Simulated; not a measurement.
## Energy of BaTiO₃ along a strain of the cell

System: BaTiO₃ (5 atoms in the cell).
Method: DFT PBE, scalar-relativistic, plane waves, PAW, no spin polarisation.

The 6 runs differ only in the geometry, by a strain of the cell at fixed fractional positions. Against run 4, the strain is εxx = −0.03 η, εxy = η and εyy = −0.03 η. The structure derives from an entry of the Crystallography Open Database.

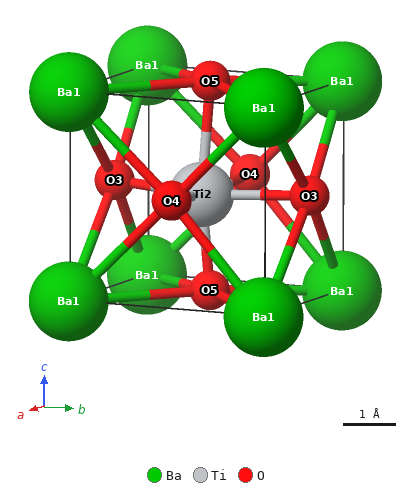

Figure 1. The structure of run 4 (ball-and-stick view of the cell of the calculation, set on other vectors, seen slightly off an axis; atoms are numbered from 1 in the order of the input). An atom can appear more than once, as a periodic image.

### Input of run 4
```yaml
crystal:
  lattice:
    - [2.9095198403, 1.7334469206, 2.356300394]
    - [-2.8166215418, 1.5725423478, 2.356300394]
    - [-0.0928982984, -3.3059892684, 2.356300394]
  atoms:
    - { symbol: Ba, position: [0.0049545205, 0.0049545205, 0.0049545205] }
    - { symbol: Ti, position: [0.5191875227, 0.5191875227, 0.5191875227] }
    - { symbol: O, position: [0.4883938465, 0.4883938465, 0.9777702638] }
    - { symbol: O, position: [0.4883938465, 0.9777702638, 0.4883938465] }
    - { symbol: O, position: [0.9777702638, 0.4883938465, 0.4883938465] }
basis:
  ecutwfc: 420
kpoints:
  mp_grid: { grid: [6, 6, 6] }
hamiltonian:
  xc: pbe
scf:
  occupations: { method: gaussian, width: 0.05 }
output:
  forces: true
  stress: true
  eigenvalues: true
```

Command:
```bash
dft run input.yaml --threads 1 --pin off --max-ram 2560MiB --backend cpu --events-out ev --progress --plain --runs-dir out
```

Lattice vectors (Å) and fractional positions of run 4:
```
   2.909520    1.733447    2.356300
  -2.816622    1.572542    2.356300
  -0.092898   -3.305989    2.356300
Ba  0.004955  0.004955  0.004955
Ti  0.519188  0.519188  0.519188
O   0.488394  0.488394  0.977770
O   0.488394  0.977770  0.488394
O   0.977770  0.488394  0.488394
```

Run 3 differs from it as follows:
```diff
-    - [2.9095198403, 1.7334469206, 2.356300394]
-    - [-2.8166215418, 1.5725423478, 2.356300394]
-    - [-0.0928982984, -3.3059892684, 2.356300394]
+    - [2.8940643404, 1.7066772096, 2.356300394]
+    - [-2.8320770416, 1.5993120587, 2.356300394]
+    - [-0.0619872988, -3.3059892684, 2.356300394]
```

### Results, with one run withheld

```csv
run,strain parameter η (%),"free energy per atom, from the lowest run given (meV)",pressure (GPa),gap on the mesh (eV)
1,−10.3181,84.31,2.85,2.15
2,−6.5652,10.62,0.72,2.43
3,−0.9357,?,?,?
4,0.0000,0.00,0.41,2.49
5,1.8765,24.29,1.11,2.37
6,2.8172,41.13,1.60,2.30
```

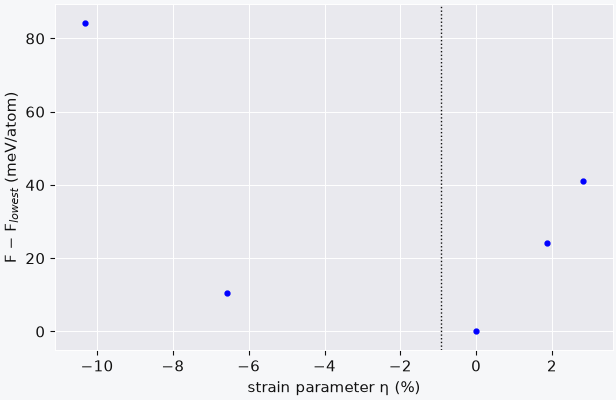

Figure 2. Free energy per atom of the runs given; the dotted line marks run 3.

What should run 3 give?

A cubic polynomial in the coordinate, fitted to the 5 runs given, misses them by at most 0.05 meV per atom. With x = η + 2.4379, it reads F = −13.533 + 1.323 x + 1.7334 x² − 0.0012802 x³ (meV per atom). At run 3 it gives −7.64 meV per atom, and the run itself gives −7.55. The fit has its minimum at η = −2.8194 %. The gap on the mesh lies between 2.15 eV (run 1) and 2.55 eV (run 3); run 3 has 2.55 eV. These are gaps of this functional on this mesh, which can miss the band edges; they aren't the measured gap.

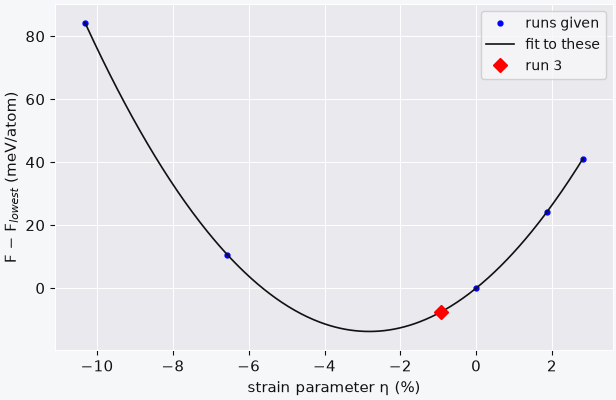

Figure 3. The fit and the withheld run.

### Output, shortened to warnings, some set-up lines, iterations and results (run 3)
```
Basis set: ecut = 420 eV, 1321 PW (Γ), exchange–correlation on 60×54×60 points (8 copies of the dense FFT grid, shifted against one another)
Symmetry: 1 space group operations
k-points: 112 of 216 (time reversal used)
Initial density: superposition of atomic densities (neutral atoms: chi_scale 0, normalization atom), corrected by the library's trained network
[...]
SCF iter   1: F=—  HF=-10159.601542 eV  |F-HF|=—  |Δ(HF+E_count)|=         —  Δρ=1.38e-3  dr2=7.34e-4  ethr=1.77e-3  ⟨swp⟩=6.0  Hψ=13962  notcnv=0
SCF iter   2: F=—  HF=-10159.602022 eV  |F-HF|=—  |Δ(HF+E_count)|=   4.80e-4  Δρ=6.94e-4  dr2=1.81e-4  ethr=1.83e-6  ⟨swp⟩=2.0  Hψ=5867  notcnv=0
SCF iter   3: F=—  HF=-10159.602252 eV  |F-HF|=—  |Δ(HF+E_count)|=   2.30e-4  Δρ=9.93e-5  dr2=8.24e-6  ethr=4.52e-7  ⟨swp⟩=2.9  Hψ=4833  notcnv=0
SCF iter   4: F=—  HF=-10159.602228 eV  |F-HF|=—  |Δ(HF+E_count)|=   2.43e-5  Δρ=4.02e-5  dr2=1.11e-6  ethr=2.06e-8  ⟨swp⟩=2.1  Hψ=4855  notcnv=0
SCF iter   5: F=—  HF=-10159.602228 eV  |F-HF|=—  |Δ(HF+E_count)|=   1.39e-7  Δρ=1.26e-5  dr2=1.10e-7  ethr=2.78e-9  ⟨swp⟩=2.8  Hψ=4987  notcnv=0
SCF iter   6: F=-10159.602228 eV  HF=-10159.602228 eV  |F-HF|=1.85e-9  |Δ(HF+E_count)|=   3.43e-9  Δρ=2.90e-6  dr2=2.57e-9  ethr=2.50e-10  ⟨swp⟩=8.7  Hψ=13073  notcnv=0
SCF 1 converged in 6 iterations: F = -10159.602228 eV  dr2 = 2.57e-9
SCF converged after 6 iterations
Free energy (F): -10159.602228 eV
Harris-Foulkes:  -10159.602228 eV  (|F-HF|=1.85e-9)
Internal energy: -10159.602228 eV  (E = F + TS)
E sigma→0 (E₀):  -10159.602228 eV
Fermi energy:    10.942319 eV
--- Per-component energies (eV) ---
  E_band       = -162.464116
  E_kinetic    = 968.779412
  E_local      = -2182.481764  (includes V_loc(G=0)·N_el)
  E_nonlocal   = 203.941724
  E_hartree    = 850.994771
  E_xc         = -490.865939
  E_vxc        = -545.276353  (∫ρ·V_xc dr)
  E_paw        = -6744.769008  (= ΣΔE_a)
  E_vpaw       = -309.424428  (= ΣTr[D̂ρ^β])
  E_aug_tail   = 0.007390  (compensation charges beyond the density's cutoff)
  E_ewald      = -2765.208816
  E_smearing   = -0.000000  (= −TS)
  E_closure    = 0.000000  (closes the sum)
  Σ components = -10159.602228   (vs F -10159.602228, Δ=0.00e0)
--- Forces (eV/Å), atoms counted from 1 ---
  atom   1  Ba     0.00371855    -0.00154517     0.00040632
  atom   2  Ti     0.19532727    -0.01272048    -0.00668659
  atom   3  O      0.07209029     0.00246701    -0.00381553
  atom   4  O     -0.14360329     0.12554006     0.07560270
  atom   5  O     -0.12753402    -0.11374426    -0.06553453
  max |Σ_I F_I| component: 2.76e-5 eV/Å
--- Stress (GPa, compression-positive) ---
        0.247253      -3.854388       0.329023
       -3.854388       0.182017       0.034502
        0.329023       0.034502       0.137138
  P = ⅓ Tr σ = 0.1888 GPa (1.888 kbar)
```

Run times: 6 timed runs behind this (PBE single point; inputs of 5 atoms) took 14 to 16 s of wall time each (median 15 s), on one thread of Arm Neoverse V2. The hosts were shared, and the program was a development build.
